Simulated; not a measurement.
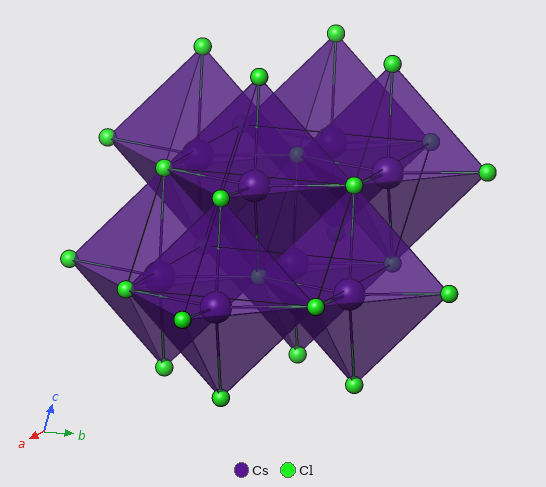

Crystal structure, polyhedral style, seen slightly off an axis. Lines trace the edges of the conventional unit cell. Some neighbours outside the box are added.

CsCl, space group Cm (No. 8), a = 7.02 Å, b = 7.02 Å, c = 4.96 Å, α = 90.00°, β = 135.00°, γ = 90.00°.

Results below were computed with DFT r2SCAN, scalar-relativistic, plane waves, PAW; the settings were E_cut = 500 eV, k-points about 0.26 Å⁻¹ apart, Gaussian smearing of 0.05 eV, no spin polarisation.

Q: How large a gap does the method give, if there is one?

A: An insulator at this level, with a gap of 5.36 eV on the k-mesh (the true edges may lie between mesh points, so the gap can be somewhat smaller).

Q: Give the pressure and its sign.

A: The computed pressure is 1.1 GPa (compressed: it would expand). The stress isn't hydrostatic: its largest component is 3.0 GPa in size.

The structure was taken from a structure as deposited in the Crystallography Open Database. The cell was then strained or its atoms displaced on purpose. It was run through an electronic-structure code as a DFT input.

At this level of theory the run's own cell isn't at rest (force components up to 0.7 eV/Å), so its distances can differ from those at equilibrium, the more so the softer the solid.

Run time: the r2SCAN single point behind this (2 atoms in its input) took 19 s of wall time on one thread of Intel Xeon Platinum 8259CL (Skylake/Cascade Lake), with a peak memory of 0.71 GiB. Launch command: `dft run input.yaml --threads 1 --pin off --max-ram 2560MiB --backend cpu --events-out ev --progress --plain --runs-dir out`. The host was shared, so the time is rough. The program was a development build.
